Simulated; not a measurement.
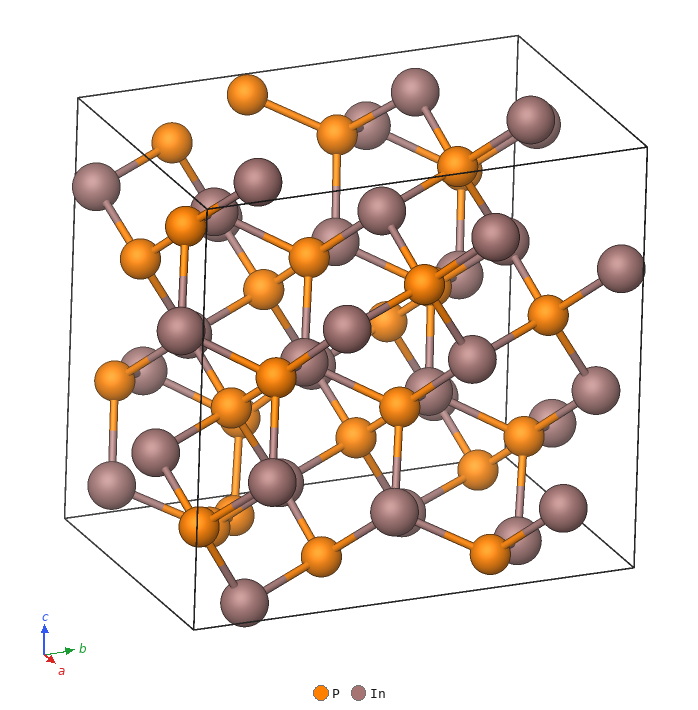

A ball-and-stick picture of a crystal structure, seen slightly off an axis. The parallelepiped is the simulation cell.

Bond cut-offs: In–P up to 3.24 Å, P–P up to 2.48 Å (cut-off distances).

The composition is In₂₃P₂₅.

> What is the coordination of In?

Four P in a tetrahedral arrangement.

> What extended units do the bonds make?

The bonds build a three-dimensional framework.

Starting structure: a structure listed in the Materials Project, repeated into a supercell with a point defect put in. The atoms were relaxed in a fixed cell with the program, DFT PBE, scalar-relativistic, plane waves, PAW.

Time and hardware: a run of the PBE relaxation behind this took 6.7 min of wall time on 4 threads of Arm Neoverse V1. Shared host; development build.
